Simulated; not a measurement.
```cif
data_structure
_symmetry_space_group_name_H-M 'P 1'
_symmetry_Int_Tables_number 1
_cell_length_a 14.7704
_cell_length_b 3.8038
_cell_length_c 9.2251
_cell_angle_alpha 90.000
_cell_angle_beta 100.445
_cell_angle_gamma 90.000
_cell_volume 509.72
loop_
_atom_site_label
_atom_site_type_symbol
_atom_site_fract_x
_atom_site_fract_y
_atom_site_fract_z
_atom_site_occupancy
La1 La 0.30864 0.00000 0.86082 1
La2 La 0.80864 0.50000 0.86082 1
La3 La 0.13360 0.50000 0.49425 1
La4 La 0.63360 0.00000 0.49425 1
La5 La 0.19136 0.50000 0.13918 1
La6 La 0.69136 0.00000 0.13918 1
La7 La 0.03264 0.00000 0.81228 1
La8 La 0.53264 0.50000 0.81228 1
La9 La 0.36640 0.00000 0.50575 1
La10 La 0.86640 0.50000 0.50575 1
La11 La 0.46736 0.50000 0.18772 1
La12 La 0.96736 0.00000 0.18772 1
O1 O 0.19640 0.00000 0.63158 1
O2 O 0.69640 0.50000 0.63158 1
O3 O 0.12930 0.00000 0.28910 1
O4 O 0.62930 0.50000 0.28910 1
O5 O 0.02452 0.50000 0.65654 1
O6 O 0.52452 0.00000 0.65654 1
O7 O 0.17568 0.00000 0.97623 1
O8 O 0.67568 0.50000 0.97623 1
O9 O 0.32432 0.50000 0.02377 1
O10 O 0.82432 0.00000 0.02377 1
O11 O 0.30360 0.50000 0.36842 1
O12 O 0.80360 0.00000 0.36842 1
O13 O 0.47548 0.00000 0.34346 1
O14 O 0.97548 0.50000 0.34346 1
O15 O 0.37070 0.50000 0.71090 1
O16 O 0.87070 0.00000 0.71090 1
O17 O 0.00000 0.50000 0.00000 1
O18 O 0.50000 0.00000 0.00000 1
```

Space group C2/m; a cell that goes back to a database of computed crystals (as listed there, or changed since), not necessarily the ambient phase; started from the database structure prototype, which need not be the ambient phase.

All numbers below come from DFT, PBE, plane waves, PAW.

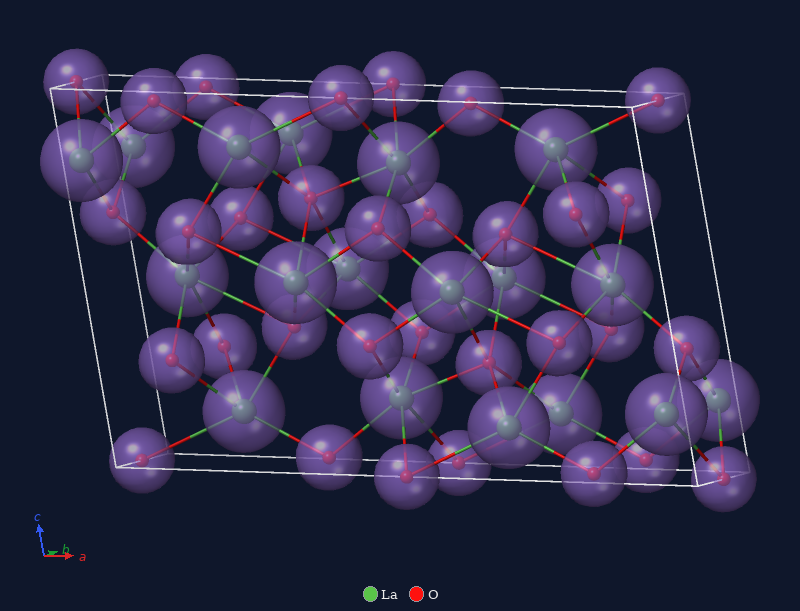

La2O3. Isosurface of the valence electron density at 0.8 e/Å³ (purple), seen at an oblique angle. Sticks mark near contacts.

Question: Which contacts does the surface bridge?

Answer: At this value the density breaks into separate islands; it holds about 65 % of the electrons treated as valence (semicore included). It bridges none of the near contacts. It is pinched off along the shortest La–O (2.36 Å), La–O (2.41 Å), La–O (2.49 Å) and La–O (2.61 Å) contacts. On the grid the lowest density along these lines, outside the cores, is 0.46 e/Å³ (La–O, 2.36 Å), 0.43 e/Å³ (La–O, 2.41 Å), 0.35 e/Å³ (La–O, 2.49 Å) and 0.28 e/Å³ (La–O, 2.61 Å).

Question: Does the calculation give a band gap?

Answer: It is gapped, with a Kohn–Sham gap of 3.5 eV on the k-point mesh, an upper bound to the gap of this method.

The PBE relaxation behind this (15 atoms in its input) needed 49 s of wall time on one NVIDIA H100 GPU, with 2 threads of AMD EPYC 7R13 (Zen 3). The host was shared with other jobs. The program was a development build.
